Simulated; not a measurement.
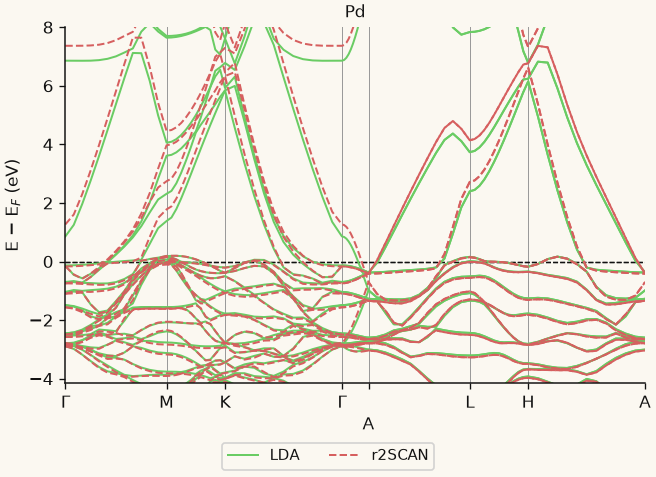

Band structures of Pd, space group P6_3/mmc (No. 194), 4 atoms in the cell (a = 2.763 Å, c = 9.118 Å (hexagonal axes)), by two methods on the same cell. Each is counted from its own Fermi level.

Question: What changes from one method to the other?

Answer: Both give a metal. Levels within 1 eV of the Fermi level differ by 0.04 eV on average and by 0.39 eV at most (between Γ and A).

Settings. LDA: all-electron LAPW, no spin polarisation, no spin-orbit coupling, 11×11×3 k mesh, Fermi-Dirac smearing of 0.05 eV. r2SCAN: all-electron LAPW, no spin polarisation, no spin-orbit coupling, 11×11×3 k mesh, Fermi-Dirac smearing of 0.05 eV.

The cell is at −1 GPa in r2SCAN and −12 GPa in LDA. With so many states at the Fermi level a magnetic or distorted state may lie lower. This isn't the form of Pd at room conditions, which is fcc.

Wall times with 4 atoms in the input: LDA band structure, 38 s; r2SCAN band structure, 40 s. They ran on 2 threads of AMD EPYC 7R43 (Zen 3). The times give a sense of scale, and aren't a controlled comparison. The hosts were shared with other jobs. The program was a development build.
